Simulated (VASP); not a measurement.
**Energy of WC along an even scaling of the cell**

System: WC (Fm-3m, 2 atoms in the cell).
Method: Kohn-Sham DFT of a periodic cell, PBEsol, VASP PAW PBE potentials, recommended, no spin polarisation (VASP 6.6.1).

The 7 runs differ only in the geometry, by an even scaling of the cell at fixed fractional positions. The structure derives from a Materials Project entry.

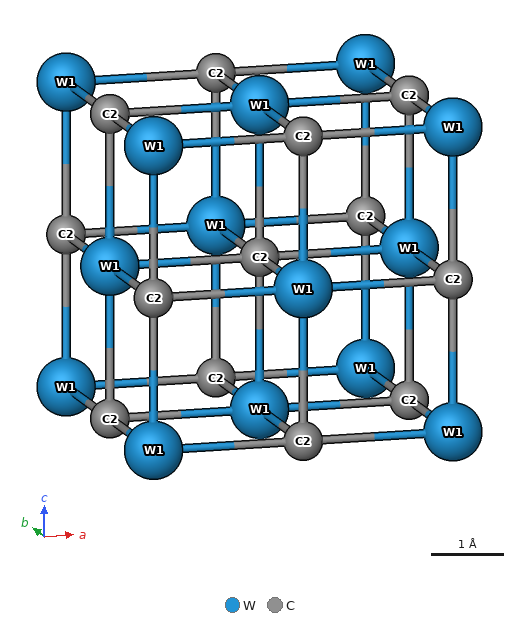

Figure 1. The structure of run 4 (ball-and-stick view of the cell 4 times as large as that of the calculation, set on its symmetry axes, seen slightly off an axis; atoms are numbered from 1 in the order of the input).

## INCAR of run 4
```
SYSTEM = WC
ALGO = Normal ; EDIFF = 1E-7
ENCUT = 520 ; GGA = PS
ISIF = 2 ; ISMEAR = -1
LASPH = .True. ; LCHARG = .True.
LELF = .True. ; LREAL = .False.
LVHAR = .True. ; LWAVE = .False.
NBANDS = 16 ; NELM = 100
PREC = Accurate ; SIGMA = 0.05
```

## KPOINTS of run 4
```
k-points
0
Gamma
  10 10 10
  0 0 0
```

## POSCAR of run 4
```
WC
1.0
    0.0000000000      2.1926840000      2.1926840000
    2.1926840000      0.0000000000      2.1926840000
    2.1926840000      2.1926840000      0.0000000000
W C
1 1
Direct
    0.0000000000      0.0000000000      0.0000000000
    0.5000000000      0.5000000000      0.5000000000
```

Command:
```bash
cat potpaw_PBE.64/W_sv/POTCAR potpaw_PBE.64/C/POTCAR > POTCAR
mpirun -np 1 vasp_std > vasp.out
```

Lattice vectors (Å) and fractional positions of run 4:
```
   0.000000    2.192684    2.192684
   2.192684    0.000000    2.192684
   2.192684    2.192684    0.000000
W   0.000000  0.000000  0.000000
C   0.500000  0.500000  0.500000
```

Run 6 has the same physical settings and fractional positions; its lattice vectors (Å) are:
```
   0.000000    2.221538    2.221538
   2.221538    0.000000    2.221538
   2.221538    2.221538    0.000000
```

## Results, with one run withheld

| run | volume per atom (Å³) | free energy per atom, from the lowest run given (meV) | pressure (GPa) |
| --- | --- | --- | --- |
| 1 | 9.910 | 17.45 | 15.57 |
| 2 | 10.120 | 3.00 | 6.38 |
| 3 | 10.331 | 0.00 | −1.86 |
| 4 | 10.542 | 7.28 | −9.25 |
| 5 | 10.753 | 23.78 | −15.88 |
| 6 | 10.964 | ? | ? |
| 7 | 11.175 | 80.69 | −27.14 |

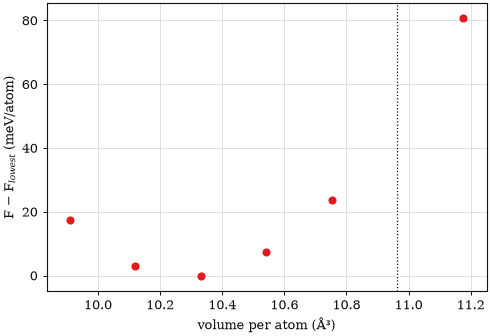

Figure 2. Free energy per atom of the runs given; the dotted line marks run 6.

Fit the runs given and predict run 6.

A cubic polynomial in V^(−2/3) (the Birch–Murnaghan form), fitted to the 6 runs given, misses them by at most 0.01 meV per atom. With x = V^(−2/3) − 0.20910 Å⁻², it reads F = 3.2343 − 2965.5 x + 6.2612e+05 x² + 6.3415e+05 x³ (meV per atom). At run 6 it gives 48.54 meV per atom, and the run itself gives 48.52. The slope of the fit gives a pressure −dF/dV of −21.71 GPa there, and the run prints −21.82 GPa. The two needn't agree exactly: the fit is approximate, and the printed stress carries an error of its own. The fit has its minimum at 10.284 Å³ per atom, where V d²F/dV² gives 390 GPa: the bulk modulus at this level, since symmetry fixes the shape and the positions.

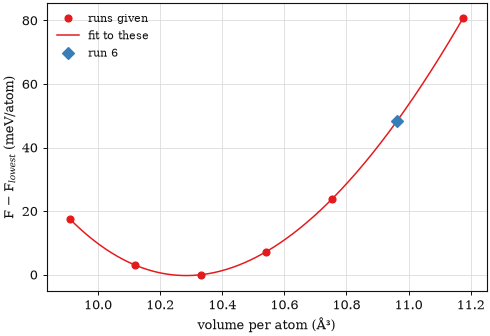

Figure 3. The fit and the withheld run.

## OSZICAR and lines of OUTCAR (run 6)
```
N       E                     dE             d eps       ncg     rms          rms(c)
DAV:   1     0.107626114966E+03    0.10763E+03   -0.94372E+03  1520   0.125E+03
DAV:   2    -0.231025184070E+02   -0.13073E+03   -0.12610E+03  1808   0.331E+02
DAV:   3    -0.261865768964E+02   -0.30841E+01   -0.30709E+01  1704   0.483E+01
DAV:   4    -0.262025545518E+02   -0.15978E-01   -0.15977E-01  1920   0.397E+00
DAV:   5    -0.262026788711E+02   -0.12432E-03   -0.12432E-03  1712   0.331E-01    0.288E+01
DAV:   6    -0.230657005493E+02    0.31370E+01   -0.82770E+00  1816   0.268E+01    0.719E+00
DAV:   7    -0.229523666579E+02    0.11333E+00   -0.50448E-01  1552   0.561E+00    0.589E+00
DAV:   8    -0.229194105151E+02    0.32956E-01   -0.99617E-02  1696   0.255E+00    0.117E+00
DAV:   9    -0.229176203499E+02    0.17902E-02   -0.37742E-03  1584   0.557E-01    0.123E-01
DAV:  10    -0.229174711183E+02    0.14923E-03   -0.42601E-04  1840   0.226E-01    0.434E-02
DAV:  11    -0.229174726071E+02   -0.14888E-05   -0.12514E-05  1624   0.352E-02    0.927E-03
DAV:  12    -0.229174723305E+02    0.27659E-06   -0.39729E-07  1800   0.757E-03    0.431E-03
DAV:  13    -0.229174723466E+02   -0.16094E-07   -0.59401E-08  1000   0.218E-03
   1 F= -.22917472E+02 E0= -.22914159E+02  d E =-.662589E-02
[... from OUTCAR:]
  free energy    TOTEN  =       -22.91747235 eV
  energy without entropy =      -22.91084646  energy(sigma->0) =      -22.91415940
 E-fermi :  11.7025     XC(G=0): -13.6257     alpha+bet :-17.7443
  free  energy   TOTEN  =       -22.9174723466 eV
  energy  without entropy=      -22.9108464586  energy(sigma->0) =      -22.91415940
```

Notes: Spin–orbit coupling is left out, which matters for W.

Wall-clock times with 2 atoms in the input: PBEsol equation of state (4 runs), 14 to 15 s each; PBEsol single point, 16 s. They ran on one MPI rank of AMD EPYC 7R43 (Zen 3). The times give a sense of scale, and aren't a controlled comparison. The hosts were shared with other jobs.
